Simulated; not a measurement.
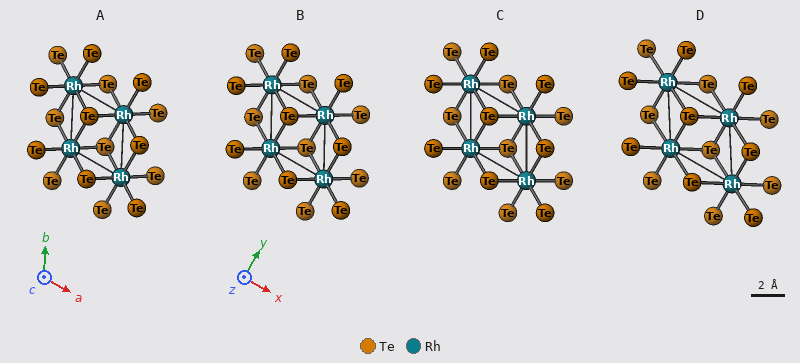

Frames of a one-coordinate scan of a crystal of TeRh (P6_3/mmc). x, y and z are the Cartesian axes of the input. The picture is a ball-and-stick view of the cell of the calculation, seen along the c axis.

These are results of DFT r2SCAN, scalar-relativistic, plane waves, PAW, not measurements. Set-up: plane-wave cutoff 500 eV; k-point mesh 12 × 12 × 8; occupations gaussian; smearing width 0.15 eV; no spin polarisation. Energies (free energies at the smearing named) are counted from the cell as listed in its source, which wasn't relaxed.

**Which coordinate changes from frame to frame?**

The cell is strained along x alone, with the atoms kept at their fractional coordinates. In the frames the strain is −0.10 (A), −0.05 (B), 0.00 (C), 0.10 (D). Their energies are 211.4 meV/atom, 58.6 meV/atom, 0.0 meV/atom, 67.6 meV/atom.

Timing: 6 of the runs behind this (r2SCAN single point; inputs of 4 atoms) took 45 s to 1.9 min of wall time each (median 93 s), on one thread of Arm Neoverse V1. The hosts were shared with other jobs. The program was a development build.
